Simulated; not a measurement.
```cif
data_structure
_symmetry_space_group_name_H-M 'P 1'
_symmetry_Int_Tables_number 1
_cell_length_a 5.6635
_cell_length_b 5.6635
_cell_length_c 5.6635
_cell_angle_alpha 90.000
_cell_angle_beta 90.000
_cell_angle_gamma 90.000
_cell_volume 181.66
loop_
_atom_site_label
_atom_site_type_symbol
_atom_site_fract_x
_atom_site_fract_y
_atom_site_fract_z
_atom_site_occupancy
Be1 Be 0.00000 0.00000 0.00000 1
Be2 Be 0.50000 0.50000 0.00000 1
Be3 Be 0.50000 0.00000 0.50000 1
Be4 Be 0.00000 0.50000 0.50000 1
Te1 Te 0.25000 0.75000 0.75000 1
Te2 Te 0.75000 0.25000 0.75000 1
Te3 Te 0.75000 0.75000 0.25000 1
Te4 Te 0.25000 0.25000 0.25000 1
```

Space group F-43m; a cell that goes back to a database of computed crystals (as listed there, or changed since), not necessarily the ambient phase.

Level of theory: DFT PBE, scalar-relativistic, plane waves, PAW.

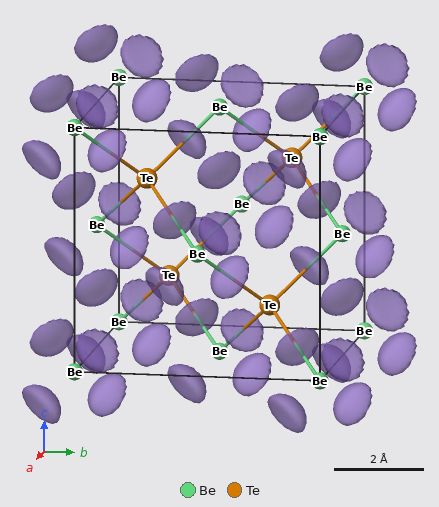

BeTe. Isosurface of the ELF at 0.8 (purple), seen slightly off an axis. Only the valence region is drawn (cores and ρ < 0.01 e/Å³ removed). Sticks mark near contacts.

In a PAW calculation such maps are meaningful between the atoms, not at the nuclei.

**Where are the electrons localised?**

At this value the surface marks out 16 regions between bonded Be–Te atoms (shared pairs), counted in one cell of 8 atoms. Any copies at cell faces, edges or corners count once. Profiles from the grid: Be–Te (2.45 Å): the ELF peaks at about 0.90 between the atoms, as expected for a shared electron pair.

**Does the calculation give a band gap?**

It is gapped, with a Kohn–Sham gap of 2.0 eV on the k-point mesh, an upper bound to the gap of this method.

Timing: the PBE cell relaxation behind this (8 atoms in its input) needed 15 s of wall time on one thread of Intel Xeon 6975P-C (Granite Rapids), with a peak memory of 0.49 GiB. Launch command: `dft run input.yaml --threads 1 --pin off --max-ram 2560MiB --backend cpu --events-out ev --progress --plain --runs-dir out`. The host was shared, so the time is rough. The program was a development build.
